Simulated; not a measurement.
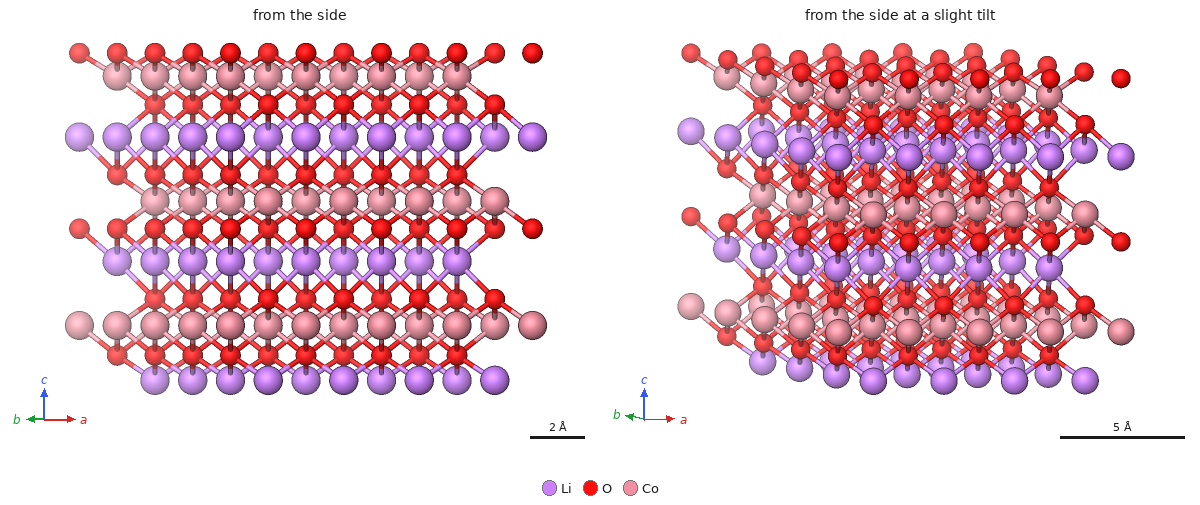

A ball-and-stick picture of a periodic slab, seen from the side and from the side at a slight tilt. The surface normal points up in side views; the vacuum is left out. 4×4 cells are drawn in the plane, with atoms at the edges repeated.

The cell holds 3 Li, 3 Co, 6 O. The slab was cut from bulk LiCoO2 (R-3m).

**What is exposed at the top and at the bottom?**

The top face ends in O, the bottom face in Li. The faces differ, so the slab can carry a dipole.

**How far apart are the outermost atoms along the normal?**

About 12 Å from the lowest to the highest atom.

**Go down through the slab and list the planes.**

Twelve planes: O / Co / O / Li / O / Co / O / Li / O / Co / O / Li.

**Along which plane was the crystal cut?**

(0 0 1).

Origin of the cell: a structure based on an entry of the Crystallography Open Database, from which, or from its relaxed cell, a slab was cut. The atoms were relaxed in a fixed cell with DFT PBE, scalar-relativistic, plane waves, PAW.

Time and hardware: the PBE relaxation behind this (12 atoms in its input) needed 72 s of wall time on one thread (processor not recorded). The program was a development build.
